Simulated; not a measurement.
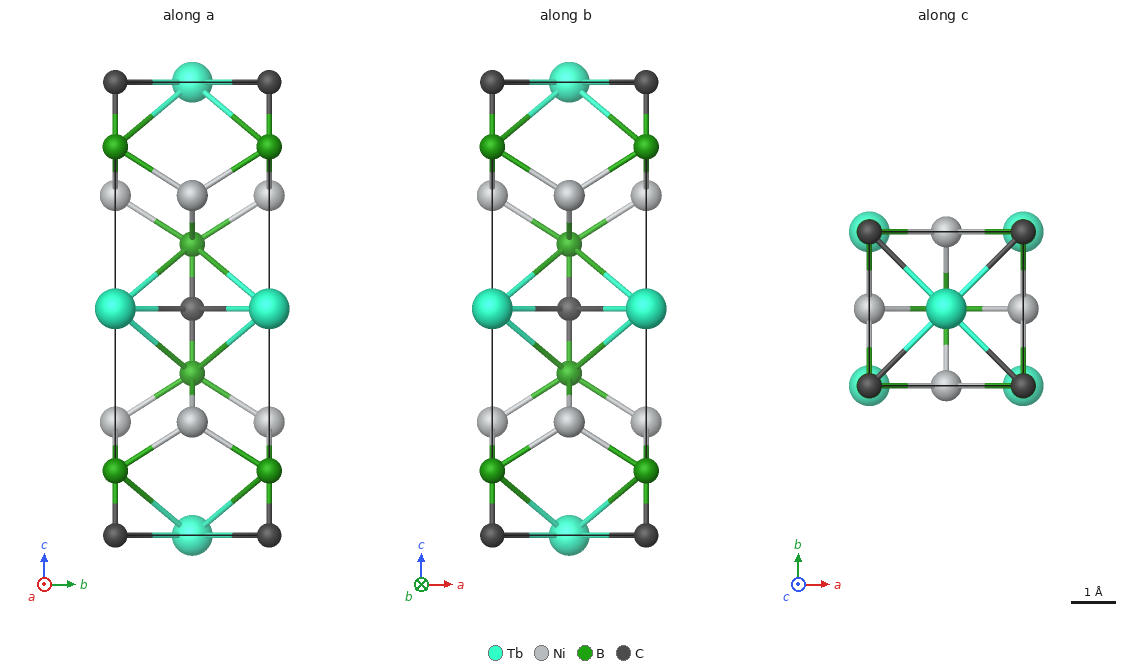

The figure gives a ball-and-stick picture of the atoms, viewed along the a axis, along the b axis and along the c axis. Atoms at the boundary of the conventional unit cell (the box) are drawn once for each face, edge or corner they touch.

The composition is TbNi2B2C.

Q: What lies around C?

A: Each C has four Tb and two B in a distorted octahedral arrangement (about 2.5 Å to Tb, 1.5 Å to B).

Q: What lies around B?

A: Four Tb, four Ni and one C (about 2.9 Å to Tb, 2.1 Å to Ni, 1.5 Å to C).

Q: Does the bonding give isolated units, chains, sheets or a framework?

A: The bonds build a three-dimensional framework.

Its origin is a structure as deposited in the Crystallography Open Database. Earlier steps of the study may have refined or changed the cell and positions. An electronic-structure calculation with the program was run on it.

The run behind this (6 atoms in its input) took 3.6 min of wall time on 2 threads (processor not recorded). The program was a development build.
